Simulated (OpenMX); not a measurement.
# Energy of SnSb along an even scaling of the cell

System: SnSb (R-3m, 2 atoms in the cell).
Method: Kohn-Sham DFT of a periodic cell, LDA, OpenMX 2013 LDA set, no spin polarisation (OpenMX 3.8.5).

The 7 runs differ only in the geometry, by an even scaling of the cell at fixed fractional positions. The structure derives from an entry of the Crystallography Open Database.

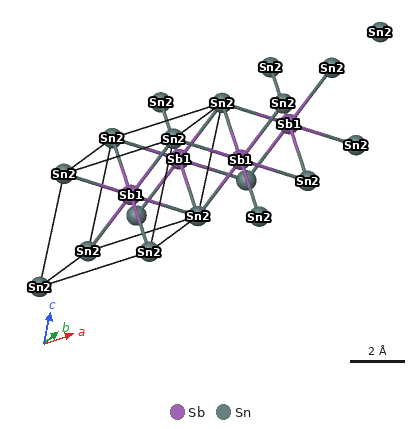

Figure 1. The structure of run 4 (ball-and-stick view of the reduced cell, repeated 2 × 2 × 1, seen slightly off an axis; atoms are numbered from 1 in the order of the input).

### Input of run 4
```
System.CurrrentDirectory             ./
System.Name                          SnSb
DATA.PATH                            ./DFT_DATA13
level.of.stdout                      1
level.of.fileout                     0
Species.Number                       2
<Definition.of.Atomic.Species
  Sb  Sb7.0-s3p2d2           Sb_CA13
  Sn  Sn7.0-s3p2d2           Sn_CA13
Definition.of.Atomic.Species>

Atoms.Number                         2
Atoms.SpeciesAndCoordinates.Unit     FRAC
<Atoms.SpeciesAndCoordinates
    1  Sb    0.5000000000    0.5000000000    0.5000000000   7.500  7.500
    2  Sn    0.0000000000    0.0000000000    0.0000000000   7.000  7.000
Atoms.SpeciesAndCoordinates>

Atoms.UnitVectors.Unit               Ang
<Atoms.UnitVectors
     2.1534146819    1.2432745463    3.5737473948
    -2.1534146819    1.2432745463    3.5737473948
     0.0000000000   -2.4865490925    3.5737473948
Atoms.UnitVectors>

scf.XcType                           LDA
scf.SpinPolarization                 off
scf.ElectronicTemperature            580.226
scf.energycutoff                     500.0
scf.maxIter                          100
scf.EigenvalueSolver                 band
scf.Kgrid                            9 9 9
scf.Mixing.Type                      rmm-diisk
scf.Init.Mixing.Weight               0.05
scf.Min.Mixing.Weight                0.001
scf.Max.Mixing.Weight                0.3
scf.Mixing.History                   25
scf.Mixing.StartPulay                8
scf.criterion                        1.0e-8
scf.stress.tensor                    on
MD.Type                              nomd
Band.dispersion                      on
Band.Nkpath                          9
<Band.kpath
    8   0.000000  0.000000  0.000000    0.500000  0.000000  0.000000  G L
    7   0.500000  0.000000  0.000000    0.500000  0.247352 -0.247352  L B1
    7   0.752648  0.500000  0.247352    0.500000  0.500000  0.500000  B Z
    8   0.500000  0.500000  0.500000    0.000000  0.000000  0.000000  Z G
   10   0.000000  0.000000  0.000000    0.373676  0.000000 -0.373676  G X
    4   0.626324  0.373676  0.000000    0.500000  0.500000  0.000000  Q F
    4   0.500000  0.500000  0.000000    0.626324  0.626324  0.247352  F P1
    6   0.626324  0.626324  0.247352    0.500000  0.500000  0.500000  P1 Z
    6   0.500000  0.000000  0.000000    0.752648  0.373676  0.373676  L P
Band.kpath>
```

Command:
```bash
openmx SnSb.dat -nt 1 > SnSb.std
```

Lattice vectors (Å) and fractional positions of run 4:
```
   2.153415    1.243275    3.573747
  -2.153415    1.243275    3.573747
   0.000000   -2.486549    3.573747
Sb  0.500000  0.500000  0.500000
Sn  0.000000  0.000000  0.000000
```

Run 3 has the same physical settings and fractional positions; its lattice vectors (Å) are:
```
   2.138962    1.234930    3.549762
  -2.138962    1.234930    3.549762
   0.000000   -2.469860    3.549762
```

### Results, with one run withheld

```csv
run,volume per atom (Å³),"free energy per atom, from the lowest run given (meV)"
1,26.982,10.45
2,27.556,2.45
3,28.130,?
4,28.704,0.00
5,29.278,5.28
6,29.852,14.76
7,30.426,27.97
```

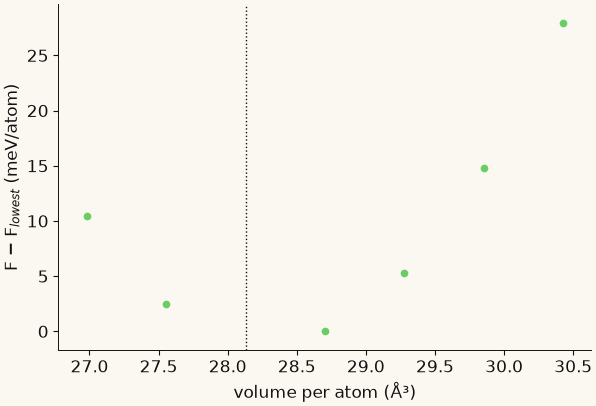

Figure 2. Free energy per atom of the runs given; the dotted line marks run 3.

Estimate the energy of run 3 from the others.

A cubic polynomial in V^(−2/3) (the Birch–Murnaghan form), fitted to the 6 runs given, misses them by at most 0.06 meV per atom. With x = V^(−2/3) − 0.10654 Å⁻², it reads F = 0.32645 − 2521.8 x + 1.0884e+06 x² − 1.469e+07 x³ (meV per atom). At run 3 it gives −1.00 meV per atom, and the run itself gives −0.83. The fit has its minimum at 28.282 Å³ per atom, where V d²F/dV² gives 60.5 GPa. Cell shape and fractional positions are held, so this is the stiffness under even scaling; the relaxed bulk modulus wasn't computed.

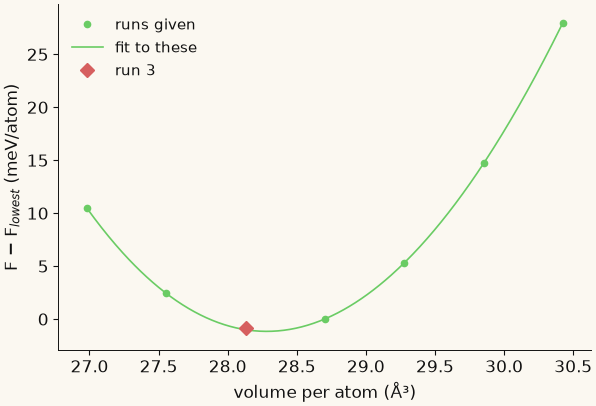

Figure 3. The fit and the withheld run.

### Some lines of the output (run 3)
```
[...]
  Cell_Volume =    379.657861601126 (Bohr^3)
        Total energy (Hartree) at MD = 1
   kloop=0
   kloop=1
   kloop=364
```

Notes: Points of doubt noted for this run: few d functions beyond semicore. With a small basis of atomic orbitals these values can differ much from converged plane-wave results.

Wall-clock times with 2 atoms in the input: LDA single point (6 runs), 66 to 84 s each; LDA band structure, 84 s. They ran on one thread of Arm Neoverse V1. This isn't a like-for-like benchmark. The hosts were shared, so the times are rough.
